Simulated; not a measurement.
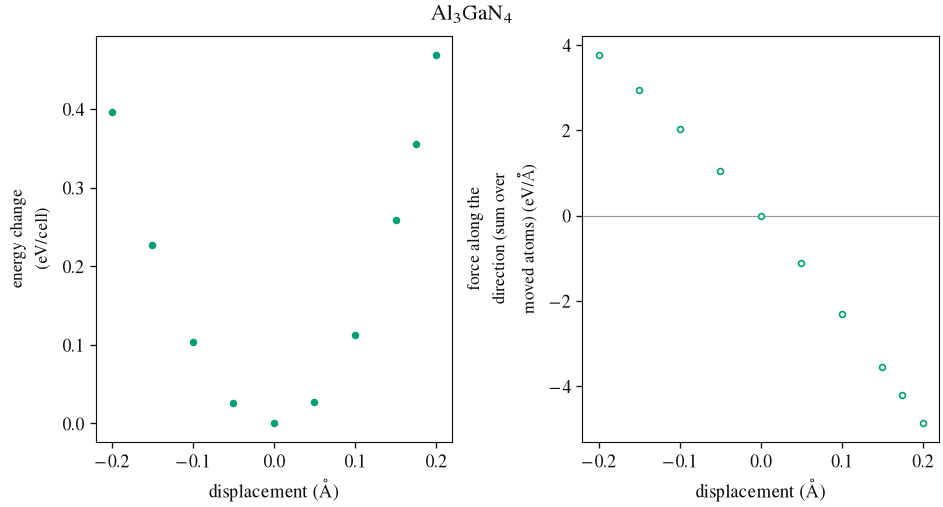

The figure shows the energy change and force along the direction (sum over moved atoms) against displacement for Al₃GaN₄, space group Pm (No. 6).

Cell as given: a = 5.038 Å, b = 3.125 Å, c = 5.410 Å, α = 90.00°, β = 90.03°, γ = 90.00°; 8 atoms.

How it was computed, with an electronic-structure code: one atom of a crystal moved along a line, all else fixed, by plane-wave density functional theory with PAW datasets, free energies less that of the undisturbed cell; scalar-relativistic. Level: r2SCAN, no spin polarisation.

```tsv
setting	value
wave cutoff	500 eV
k mesh	6×8×4
occupations	Gaussian
smearing width	0.05 eV
k shift	(0, 0, 0) (mesh steps)
start	relaxed
moved atom	1
direction	(-0.8135, 0, -0.5815) (Cartesian unit vector)
```

Tabulate the plotted points.

```tsv
displacement (Å)	energy change (eV/cell)	force along the direction (sum over moved atoms) (eV/Å)
-0.200	0.3957	3.77
-0.150	0.2276	2.94
-0.100	0.1033	2.02
-0.050	0.0263	1.04
0.000	0.0000	0.00
0.050	0.0278	-1.12
0.100	0.1129	-2.30
0.150	0.2589	-3.55
0.175	0.3557	-4.20
0.200	0.4692	-4.88
```

Timing: 10 of the runs behind this (r2SCAN single point; inputs of 8 atoms) took 6.1 to 16 s of wall time each (median 6.4 s), on 2 threads of AMD EPYC 9R45 (Zen 5) or Arm Neoverse V2. The hosts were shared, and the program was a development build.
